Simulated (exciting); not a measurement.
# A series of single points on In

System: In (1 atom in the cell).
Method: Kohn-Sham DFT of a periodic cell, PBE, all-electron LAPW+lo, shipped species files, no spin polarisation (exciting sodium).

The 7 runs differ only in the geometry, by an even scaling of the cell at fixed fractional positions. The structure derives from a Materials Project entry.

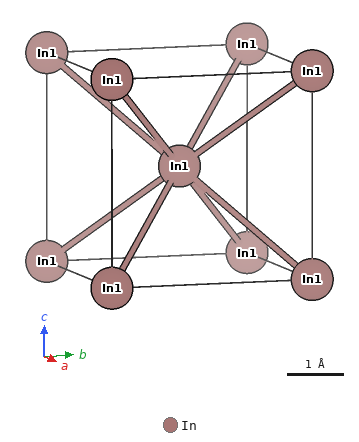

Figure 1. The structure of run 4 (ball-and-stick view of the cell 2 times as large as that of the calculation, set on its symmetry axes, seen slightly off an axis; atoms are numbered from 1 in the order of the input).

### Input of run 4
```
<input>
  <title>In</title>
  <structure speciespath="./" tshift="false">
    <crystal scale="1">
      <basevect>-3.557457126295 3.557457126295 3.557457126295</basevect>
      <basevect>3.557457126295 -3.557457126295 3.557457126295</basevect>
      <basevect>3.557457126295 3.557457126295 -3.557457126295</basevect>
    </crystal>
    <species speciesfile="In.xml" rmt="2.3">
      <atom coord="0.000000000000 0.000000000000 0.000000000000"/>
    </species>
  </structure>
  <groundstate do="fromscratch" ngridk="10 10 10" rgkmax="9" gmaxvr="14" lmaxapw="10" lmaxmat="10" lmaxvr="8" xctype="GGA_PBE" stype="Fermi Dirac" swidth="0.00183747" nempty="8" ValenceRelativity="iora*" epsengy="1e-05" epspot="1e-05" maxscl="60" tforce="true" outputlevel="normal"/>
</input>
```

Command:
```bash
OMP_NUM_THREADS=1 exciting_smp
```

Run 5 has the same physical settings and fractional positions; its lattice vectors (Å) are:
```
  -1.894993    1.894993    1.894993
   1.894993   -1.894993    1.894993
   1.894993    1.894993   -1.894993
```

### Results, with one run withheld

```csv
run,volume per atom (Å³),"free energy per atom, from the lowest run given (meV)"
1,25.085,33.20
2,25.618,20.21
3,26.152,11.23
4,26.686,4.63
5,27.220,?
6,27.753,0.00
7,28.287,0.96
```

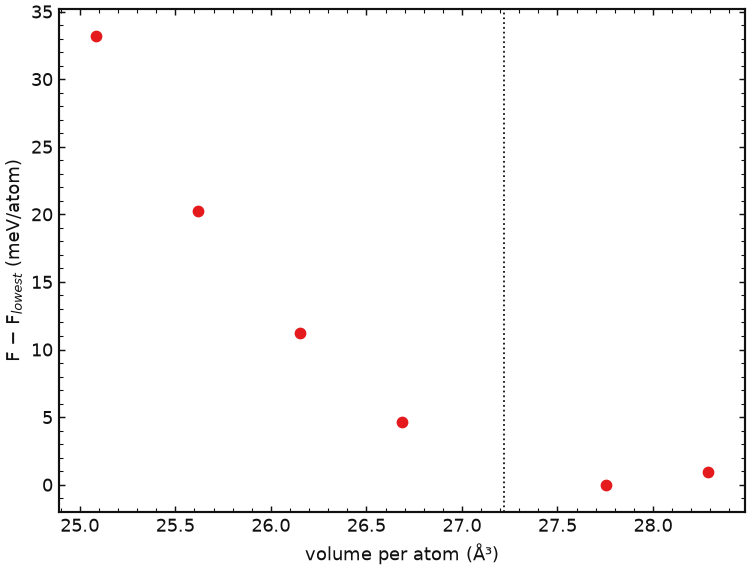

Figure 2. Free energy per atom of the runs given; the dotted line marks run 5.

Fit the runs given and predict run 5.

A cubic polynomial in V^(−2/3) (the Birch–Murnaghan form), fitted to the 6 runs given, misses them by at most 0.21 meV per atom. With x = V^(−2/3) − 0.11234 Å⁻², it reads F = 5.9772 + 3672.9 x + 5.7471e+05 x² + 3.3136e+06 x³ (meV per atom). At run 5 it gives 1.16 meV per atom, and the run itself gives 1.06. The fit has its minimum at 27.769 Å³ per atom, where V d²F/dV² gives 33.1 GPa: the bulk modulus at this level, since symmetry fixes the shape and the positions.

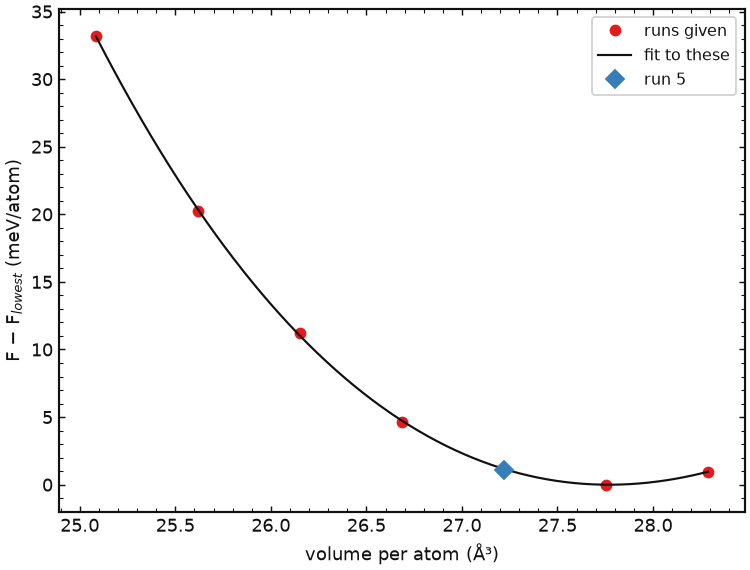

Figure 3. The fit and the withheld run.

### Some lines of the output (run 5)
```
[...]
 DOS at Fermi energy (states/Ha/cell)       :        20.08724256
 Absolute change in total energy   (target) :  0.385302E-03  ( 0.100000E-04)
 Total energy                               :     -5883.26062888
 Fermi energy                               :         0.22200237
 DOS at Fermi energy (states/Ha/cell)       :        20.08723316
 Absolute change in total energy   (target) :  0.314381E-04  ( 0.100000E-04)
 Total energy                               :     -5883.26062216
 DOS at Fermi energy (states/Ha/cell)       :        20.08724242
 Absolute change in total energy   (target) :  0.671727E-05  ( 0.100000E-04)
 Total energy                               :     -5883.26062250
 DOS at Fermi energy (states/Ha/cell)       :        20.08724217
 Absolute change in total energy   (target) :  0.335246E-06  ( 0.100000E-04)
 Total energy                               :     -5883.26062235
 DOS at Fermi energy (states/Ha/cell)       :        20.08724245
```

Wall times: PBE equation of state (6 runs), 21 to 29 s each; PBE single point, 25 s. They ran on one thread of Arm Neoverse V2. The times give a sense of scale, and aren't a controlled comparison. The hosts were shared with other jobs, which can slow a run.
